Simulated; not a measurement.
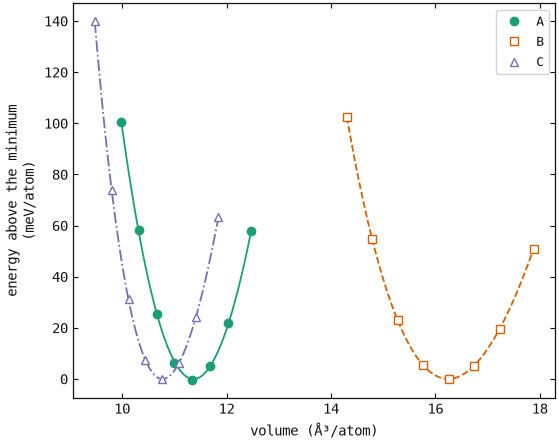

The picture above shows the energy above the minimum against volume, with one curve for each compound, for AlFe₃, Mn₃Si and Ti₃Al (all in space group Fm-3m (No. 225)). The labels are replaced by letters.

Method: third-order Birch-Murnaghan fit to density functional energies at scaled volumes of the given relaxed cell, shape and atoms relaxed at each volume (as far as symmetry leaves them free); energies count from the fitted minimum; plane waves with PAW datasets, Γ-centred k mesh. Level: PBEsol, collinear spin.

```json
{"setting": "wave cutoff", "value": "420 eV"}
{"setting": "occupations", "value": "Gaussian"}
{"setting": "smearing width", "value": "0.1 eV"}
```

**Which letter stands for which compound?**

A: AlFe3; B: Ti3Al; C: Mn3Si.

Limits of the calculation: poor fit (AlFe3); pressure derivative unusual (AlFe3).

Run times: 24 of the runs behind this (inputs of 4 atoms) needed 16 s to 2.9 min of wall time each (median 53 s), on one thread of various AMD EPYC, Arm Neoverse and Intel Xeon processors. The hosts were shared with other jobs. The program was a development build.
